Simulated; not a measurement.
Take the following structure.

```
Ti
1.0
     3.25211    0.00000    0.00000
     0.00000    3.25211    0.00000
     0.00000    0.00000    3.25211
Ti
2
Cartesian
  0.0000 0.0000 0.0000
  1.6261 1.6261 1.6261
```

**Give a crystallographic description of this input.**

The element is titanium. The symmetry is that of Im-3m (No. 229), on a body-centred cubic lattice. Its structure type: body-centred cubic (W type). The cell holds two atoms. Ti is linked to eight Ti in a cubic arrangement at 2.82 Å. Some metal-metal contacts may not be counted. The bonds build a three-dimensional framework.

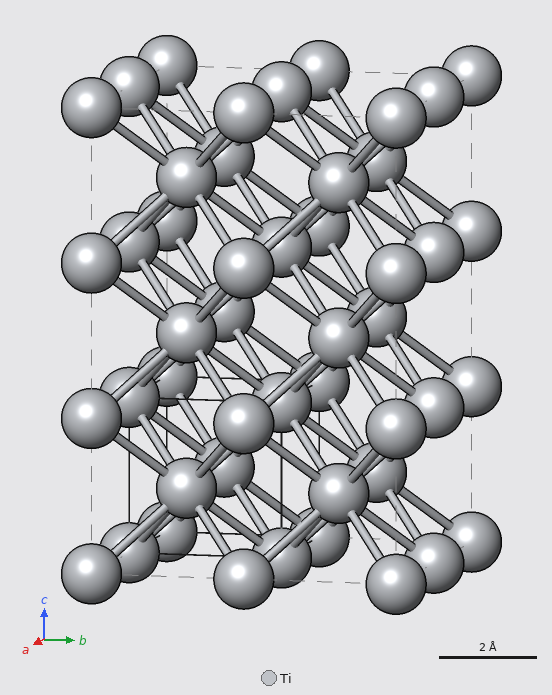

The figure gives a ball-and-stick picture of the atoms, viewed slightly off an axis. 2×2×3 cells are drawn; the solid outline is the conventional unit cell. Colours: titanium light grey.

Origin of the cell: a measured structure from the Crystallography Open Database. Relaxation method: unnamed code, DFT r2SCAN, scalar-relativistic, plane waves, PAW.

The r2SCAN cell relaxation behind this needed 38 s (wall time) on one thread (processor not recorded). The program was a development build.
